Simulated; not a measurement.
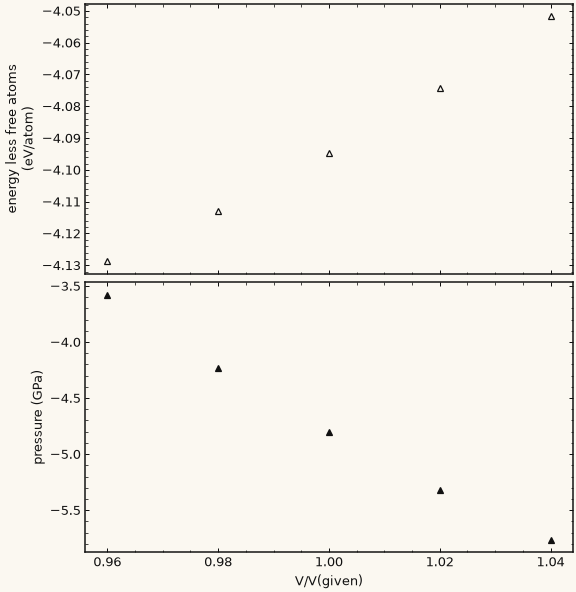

The plot gives the computed energy less free atoms and pressure against V/V(given) for YbSb, space group Fm-3m (No. 225).

Starting cell:
```cif
data_structure
_symmetry_space_group_name_H-M 'P 1'
_symmetry_Int_Tables_number 1
_cell_length_a 4.5122
_cell_length_b 4.5122
_cell_length_c 4.5122
_cell_angle_alpha 60.000
_cell_angle_beta 60.000
_cell_angle_gamma 60.000
_cell_volume 64.96
loop_
_atom_site_label
_atom_site_type_symbol
_atom_site_fract_x
_atom_site_fract_y
_atom_site_fract_z
_atom_site_occupancy
Yb1 Yb 0.00000 0.00000 0.00000 1
Sb1 Sb 0.50000 0.50000 0.50000 1
```

Computed with an electronic-structure code: periodic Kohn-Sham DFT of a crystal at fixed atoms, scaled to the stated factor times the given cell; pressure positive in compression, energy less spherical unpolarised free atoms. Level: PBEsol.

- method: all-electron LAPW
- relativity: scalar
- k mesh: 10×10×10
- occupations: Fermi–Dirac
- smearing width: 0.03 eV
- basis error target: 0.25 (meV/atom)
- nucleus: Gaussian

V(given) is 32.48 Å³/atom.

Question: Read off the course of the energy less free atoms.

Answer: It rises from −4.1288 eV/atom at V/V(given) 0.96 to −4.0516 eV/atom at 1.04.

Question: Read off the course of the pressure.

Answer: It falls from −3.577 GPa at V/V(given) 0.96 to −5.767 GPa at 1.04.

Keep in mind: no spin-orbit coupling on heavy atoms; open f shell, the state may not be the lowest; the volumes run don't bracket the minimum of the energy, so any equilibrium value is extrapolated.

The computed values:

```tsv
V/V(given)	energy less free atoms (eV/atom)	pressure (GPa)
0.96	-4.1288	-3.577
0.98	-4.1130	-4.230
1.00	-4.0947	-4.807
1.02	-4.0741	-5.317
1.04	-4.0516	-5.767
```

Cost: 5 timed runs behind this (inputs of 2 atoms) needed 27 to 37 s of wall time each (median 28 s), on one thread (processor not recorded). The program was a development build.
